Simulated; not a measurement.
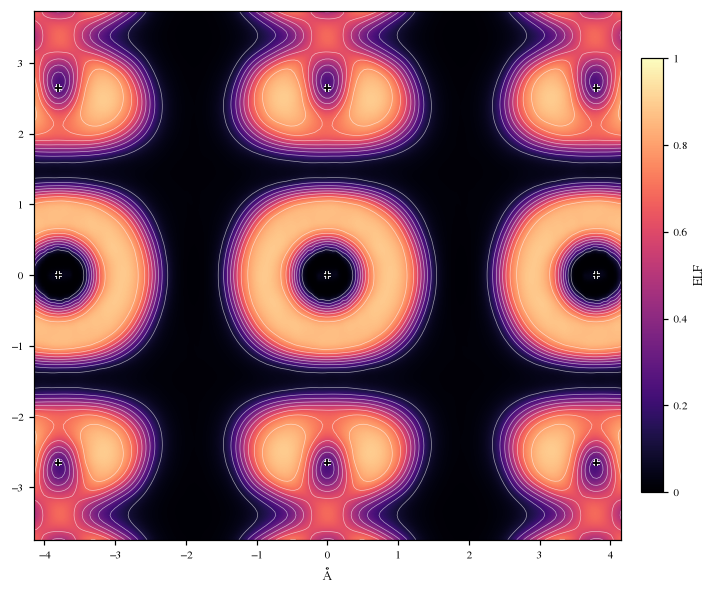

The ELF on a plane through atoms (crosses mark nuclei in the plane).

Method: DFT PBE, scalar-relativistic, plane waves, PAW.

Candidates:
A. TeRh, a = 4.06 Å, b = 4.06 Å, c = 5.70 Å, α = 90.00°, β = 90.00°, γ = 120.00°. Space group P6₃/mmc; computed without spin polarisation.
B. SnP, a = 5.44 Å, b = 5.44 Å, c = 5.44 Å, α = 90.00°, β = 90.00°, γ = 90.00°. Space group Fm-3m; a structure from a database of computed crystals, not necessarily the ambient phase; changed on purpose from its base cell (volume × 0.88, shape and atoms relaxed); computed pressure about 8 GPa in this cell; computed without spin polarisation.
C. BaO2, a = 3.80 Å, b = 3.80 Å, c = 6.78 Å, α = 90.00°, β = 90.00°, γ = 90.00°. Space group I4/mmm; computed pressure about 3 GPa in this cell.

Q: Which candidate gave the map?

A: Candidate C: BaO2 on the (100) plane of the conventional cell, which holds Ba and O. Ba–O (2.65 Å): the ELF is about 0.15 at the midpoint and 0.05 at its lowest between the atoms: a closed-shell, largely ionic contact.

Wall-clock times: PBE fixed-volume relaxation (2 atoms), 22 s; PBE single point (2 runs, 3 to 4 atoms), 3.2 to 41 s each. They ran on one thread of Intel Xeon 6975P-C (Granite Rapids). The times give a sense of scale, and aren't a controlled comparison. The hosts were shared, so the times are rough. The program was a development build.
